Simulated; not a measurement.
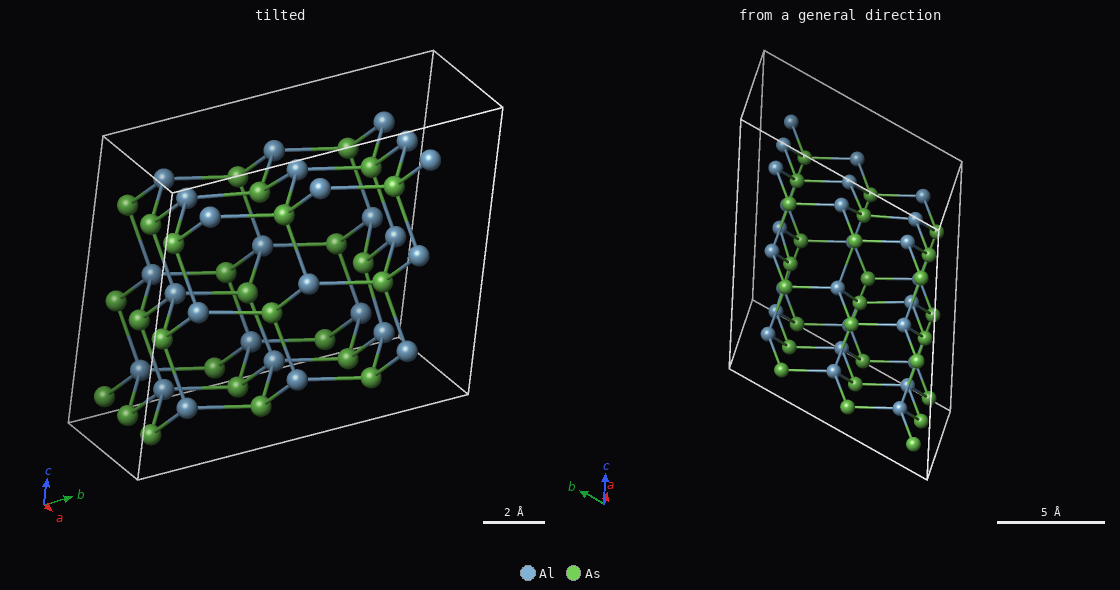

Ball-and-stick drawing of the structure, looking slightly off an axis and from a general direction. One supercell is framed, with atoms on its boundary repeated. The host is AlAs, in a cell of 54 sites, and the cell is neutral.

Name the defect and give its surroundings.

An aluminium vacancy. Around the empty site lie four As at about 2.6 Å.

All computed values are from DFT PBE, scalar-relativistic, plane waves, PAW. Settings: a plane-wave cutoff of 420 eV, the zone sampled with 1×1×1 points, Gaussian smearing of 0.01 eV, collinear spins.

Is the defect spin-polarised?

Yes, a net moment of 3.0 μB per cell in this solution.

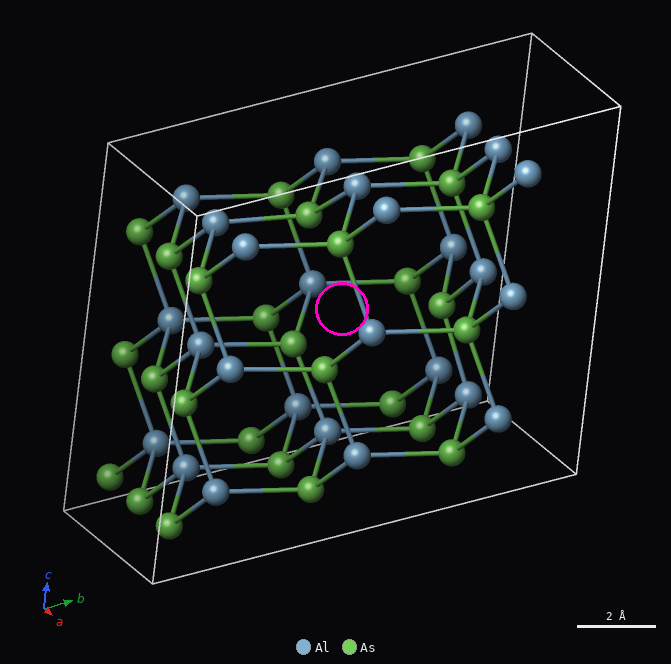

The same cell with a ring at the defect's site.

The atoms were relaxed in the host's cell with DFT PBE, scalar-relativistic, plane waves, PAW.

Run time: the PBE relaxation behind this (53 atoms in its input) took 27 s (wall time) on 4 threads of virtual AMD Turin (Zen 5), with a peak memory of 2.5 GiB. The machine was shared with other jobs. The program was a development build.
